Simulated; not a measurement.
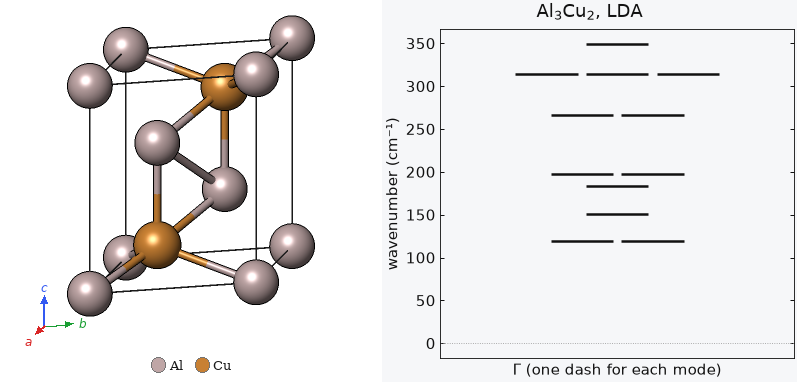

The picture above shows the zone-centre optical phonon frequencies (the three acoustic modes are left out) for Al₃Cu₂, space group P-3m1 (No. 164). The conventional cell is drawn beside the plot.

Starting cell:
```
Al Cu
1.0
     4.08508    0.00000    0.00000
    -2.04254    3.53778    0.00000
     0.00000    0.00000    4.96763
Al Cu
3 2
Direct
  0.00000 0.00000 0.00000
  0.33333 0.66667 0.35072
  0.66667 0.33333 0.64928
  0.33333 0.66667 0.84170
  0.66667 0.33333 0.15830
```

Method: harmonic phonon frequencies at the zone centre with atoms at rest in the given cell, without the long-range term of polar modes, the three translations left out, imaginary frequencies are negative; plane waves with PAW datasets, Γ-centred k mesh. Level: LDA, no spin polarisation.

- wave cutoff: 420 eV
- k mesh: 12×12×8
- occupations: Fermi–Dirac
- smearing width: 0.15 eV
- volume relative to the relaxed cell: 1.02
- phonon method: linear response

**Is the structure dynamically stable by these modes?**

No frequency is imaginary, so the structure is stable to these displacements (zone-boundary modes weren't tested here).

**Where does the highest mode lie?**

The highest mode lies at 349.2 cm⁻¹.

**List the optical modes with their degeneracies.**

119.5 (×2), 150.7, 183.8, 197.5 (×2), 266.8 (×2), 314.7 (×2), 316.6, 349.2 cm⁻¹.

Limits of the calculation: metal sensitive to the k mesh.

The LDA phonon run behind this took 75 s (wall time) on 2 threads of AMD EPYC 9R45 (Zen 5), with a peak memory of 2.3 GiB. Launch command: `dft run input.yaml --threads 2 --pin off --max-ram 6144MiB --backend cpu --events-out ev --progress --plain --runs-dir out`. The host was shared with other jobs. The program was a development build.
